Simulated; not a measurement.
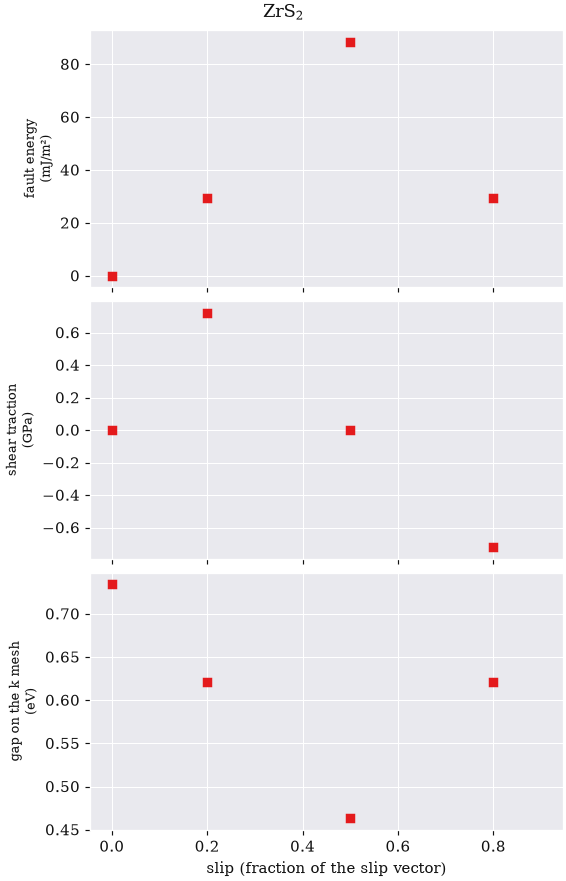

The plot gives the computed fault energy, shear traction and gap on the k mesh against slip for ZrS₂, space group P-3m1 (No. 164).

The given structure:
```
CELL_PARAMETERS angstrom
-3.63000 0.00000 0.00000
-1.81500 -3.14367 0.00000
0.00000 0.00000 11.70000
ATOMIC_POSITIONS crystal
Zr 0.00000 0.00000 0.75000
Zr 0.00000 0.00000 0.25000
S 0.33333 0.33333 0.87460
S 0.33333 0.33333 0.37460
S 0.66667 0.66667 0.12540
S 0.66667 0.66667 0.62540
```

Calculation: rigid slide of a crystal across a plane by tilting cell vector c, one fault a cell, unrelaxed, by plane-wave density functional theory with PAW datasets, free energies less that of the undisturbed cell; scalar-relativistic. Level: PBEsol, no spin polarisation.

- wave cutoff: 420 eV
- k mesh: 8×8×3
- occupations: Gaussian
- smearing width: 0.05 eV
- k shift: (0, 0, 0) (mesh steps)
- start: as given
- height of the cut: 0 (fraction of cell vector c)
- slip vector: (1, 0) (multiples of cell vectors a and b)

The points at slip 0.6, 0.7, 0.8 and 0.9 follow from computed ones by symmetry.

The points at slip 0.1, 0.3, 0.4, 0.6, 0.7 and 0.9 are left out of the plot. What values does the calculation give there?

| slip (fraction of the slip vector) | fault energy (mJ/m²) | shear traction (GPa) | gap on the k mesh (eV) |
| --- | --- | --- | --- |
| 0.1 | 8.0 | 0.43 | 0.701 |
| 0.3 | 56.7 | 0.74 | 0.535 |
| 0.4 | 79.6 | 0.47 | 0.474 |
| 0.6 | 79.6 | −0.47 | 0.474 |
| 0.7 | 56.7 | −0.74 | 0.535 |
| 0.9 | 8.0 | −0.43 | 0.701 |

Note: odd k mesh can miss points on the zone edge; reference crystal is not relaxed.

Cost: 6 of the runs behind this (PBEsol single point; inputs of 6 atoms) needed 4.4 to 12 s of wall time each (median 12 s), on 2 threads of Arm Neoverse V1. Launch command: `dft run input.yaml --threads 2 --pin off --max-ram 5120MiB --backend cpu --events-out ev --progress --plain --runs-dir out`. The hosts were shared, so the times are rough. The program was a development build.
